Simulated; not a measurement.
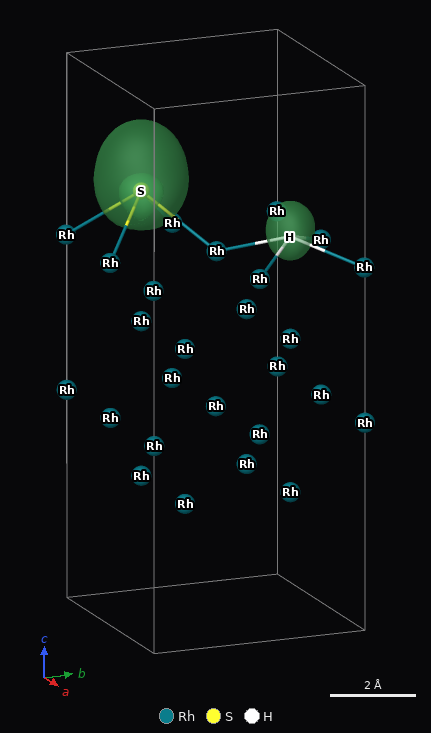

Figure. HRh16S (slab). Isosurface of the ELF at 0.65 (green), seen slightly off an axis. Core shells and regions of very low density are left out. Sticks mark near contacts.

Relaxed with some atoms or directions held in place (force components of up to 0.6 eV/Å remain); computed without spin polarisation.

All numbers below come from DFT PBE, scalar-relativistic, plane waves, PAW.

Core electrons are frozen (PAW), and the valence fields are smoothed inside the atomic spheres.

```
Rh S H
1.0
     5.41634    0.00000    0.00000
     0.00000    5.41634    0.00000
     0.00000    0.00000   25.34490
Rh S H
16 1 1
Direct
  0.25000 0.25000 0.33537
  0.25000 0.75000 0.33537
  0.75000 0.25000 0.33537
  0.75000 0.75000 0.33537
  0.50000 0.50000 0.41093
  0.50000 0.00000 0.41093
  0.00000 0.50000 0.41093
  0.00000 0.00000 0.41093
  0.75000 0.75000 0.48448
  0.75000 0.25001 0.48589
  0.25000 0.75001 0.48589
  0.25000 0.25001 0.48557
  0.99761 0.99760 0.56167
  0.99762 0.50239 0.56167
  0.50239 0.99761 0.56167
  0.50240 0.50240 0.56167
  0.25000 0.25000 0.61229
  0.74996 0.74998 0.58374
```

Question: Where are the electrons localised?

Answer: The surface consists of one region around a hydrogen nucleus and one region wrapped around S (its valence shell), counted in one cell of 18 atoms. Counts are for one cell; the picture repeats the cell along the surface. Profiles from the grid: Rh–H (1.98 Å): the ELF climbs to about 1 towards the hydrogen. Rh–S (2.32 Å): the ELF peaks at about 0.80 in the valence shell of S, 0.8 Å from its nucleus, and is about 0.35 at the midpoint.

Question: Metal or insulator at this level of theory?

Answer: It is gapless in this calculation (a metal or semimetal).

Timing: the PBE relaxation behind this (18 atoms in its input) took 30 min on 4 threads of Intel Xeon Platinum 8259CL (Skylake/Cascade Lake), with a peak memory of 3.8 GiB. The command was `dft run input.yaml --threads 4 --pin off --max-ram 10240MiB --backend cpu --events-out ev --progress --plain --runs-dir out`. The host was shared, and the program was a development build.
